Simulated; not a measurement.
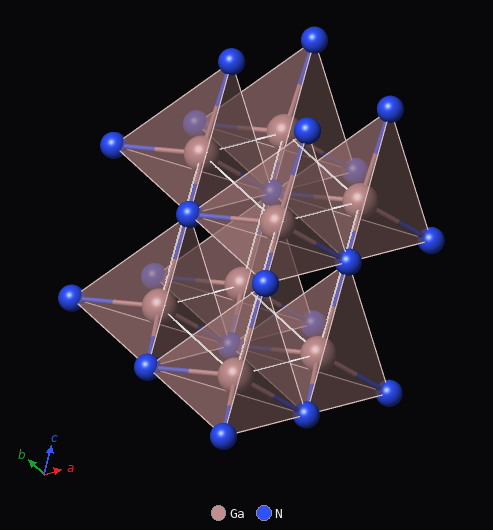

Shown here is a polyhedral view of the crystal, taken from a general direction. The parallelepiped is the simulation cell. Some neighbours outside the box are added.

Input for the calculation:
```yaml
crystal:
  lattice:
    - [0.0, 2.2489367673, 2.2152027158]
    - [2.2489367673, 0.0, 2.2152027158]
    - [2.2489367673, 2.2489367673, 0.0]
  atoms:
    - { symbol: Ga, position: [0.0, 0.0, 0.0] }
    - { symbol: "N", position: [0.75, 0.75, 0.75] }
basis:
  ecutwfc: 500
kpoints:
  mp_grid: { grid: [10, 10, 10] }
hamiltonian:
  xc: r2scan
scf:
  occupations: { method: gaussian, width: 0.05 }
output:
  forces: true
  stress: true
  eigenvalues: true
```
Run as:
```sh
dft run input.yaml --threads 1 --pin off --max-ram 2560MiB --backend cpu --events-out ev --progress --plain --runs-dir out
```

Calculation details: DFT r2SCAN, scalar-relativistic, plane waves, PAW; a kinetic-energy cutoff of 500 eV, k-points on a 10×10×10 grid, Gaussian smearing of 0.05 eV, no spin polarisation.

Question: Predict the gap.

Answer: A semiconductor at this level, with a gap of 2.22 eV on the k-mesh (the true edges may lie between mesh points, so the gap can be somewhat smaller).

Question: Which way would the volume go on relaxing?

Answer: The computed pressure is 3.1 GPa (compressed: it would expand). The stress isn't hydrostatic: its largest component is 4.3 GPa in size.

It goes back to a structure listed in the Materials Project. The cell was then strained or its atoms displaced on purpose. A calculation with the program used it as input.

The r2SCAN single point behind this (2 atoms in its input) took 6.7 s (wall time) on one thread of Intel Xeon Platinum 8259CL (Skylake/Cascade Lake), with a peak memory of 0.45 GiB. The host was shared, so the time is rough. The program was a development build.
